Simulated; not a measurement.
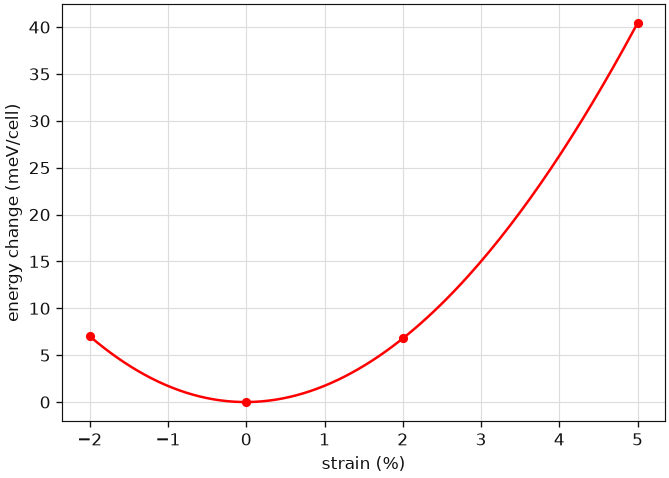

The picture above shows the energy change against strain.

How it was computed, with an electronic-structure code: a free-standing sheet under strain in its plane, atoms relaxed at each strain, energy counts from the given unstrained cell, stress is positive in compression, the sheet is isolated along c, plane waves with PAW datasets, Γ-centred k mesh. Level: PBE with D3(BJ), no spin polarisation.

### For which of these solids was it computed?
A. InSb, P3m1 (No. 156), strain kind along x
B. SbAs, P3m1 (No. 156), strain kind biaxial
C. SnCl₂, P-3m1 (No. 164), strain kind biaxial
D. HfSeS, P3m1 (No. 156), strain kind biaxial

A, InSb: energy change from 0.00 meV/cell to 40.42 meV/cell. The others give: HfSeS, energy change from 0 meV/cell to 283 meV/cell; SnCl₂, energy change from 0.00 meV/cell to 93.44 meV/cell; SbAs, energy change from 0 meV/cell to 172 meV/cell.

For HfSeS, limits of the calculation: a crossing between the sampled k points may be missed; odd k mesh can miss points on the zone edge; xc potential rough in thin density.

For InSb, limits of the calculation: a crossing between the sampled k points may be missed; odd k mesh can miss points on the zone edge.

For SbAs, limits of the calculation: odd k mesh can miss points on the zone edge; xc potential rough in thin density.

For SnCl₂, limits of the calculation: odd k mesh can miss points on the zone edge; xc potential rough in thin density.

Wall-clock times with 2 to 3 atoms in the input: PBE+D3(BJ) cell relaxation (4 runs), 22 to 92 s each; PBE+D3(BJ) relaxation (18 runs), 33 s to 2.5 min each. They ran on one thread of Arm Neoverse V1 or Intel Xeon Platinum 8488C (Sapphire Rapids), where recorded. The times give a sense of scale, and aren't a controlled comparison. Some hosts were shared with other jobs. The program was a development build.
